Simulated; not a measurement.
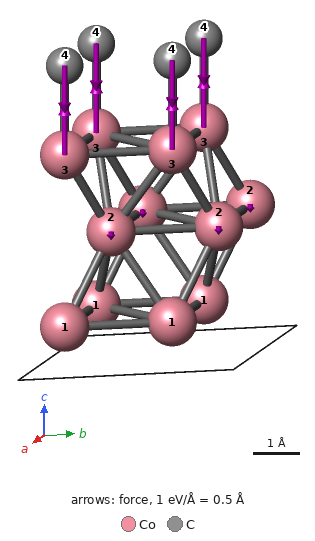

Starting geometry of a slab of composition Co3C (cut from the P6_3/mmc phase) with the computed forces as purple arrows. A ball-and-stick model of the 2 × 2 repeat of the cell, outlined in the plane, without the vacuum, seen slightly off an axis.

Case: C put at a top Co site. The slab is the (0 0 1) face of Co with C on it. 1 atoms are held fixed.

The calculation used an electronic-structure code, DFT PBEsol, scalar-relativistic, plane waves, PAW. Settings: plane-wave cutoff 420 eV; k-point mesh 12 × 12 × 1; occupations gaussian; smearing width 0.1 eV; collinear spin; dipole correction; atoms relaxed in a fixed cell; force threshold 0.03 eV/Å; at most 70 steps.

Is this structure relaxed? If not, where do the atoms go?

Answer. It isn't relaxed: the largest force vector, on Co3, is 2.30 eV/Å. The atoms end up moving mostly along the starting forces (cosine between the two patterns 0.88). After 5 geometry steps the energy has fallen by 0.645 eV per cell of the calculation. The largest force component goes from 2.3 to 0.001 eV/Å. C4 moves most: 0.28 Å along the normal (−c). By element the largest moves are C 0.28 Å, Co 0.09 Å. The cell stays as it was. Near-neighbour distances that change, for instance: Co3–C4 2.020 → 1.645 Å, Co2–Co3 2.416 → 2.530 Å, Co1–Co2 2.416 → 2.378 Å. The run took 120 s on 1 thread of Intel(R) Xeon(R) Processor @ 2.70GHz, with other jobs on the host, peak memory 0.49 GiB.

Limits of the set-up: the periodic images lie only 2.5 Å apart, so the values are limited by the cell's size.
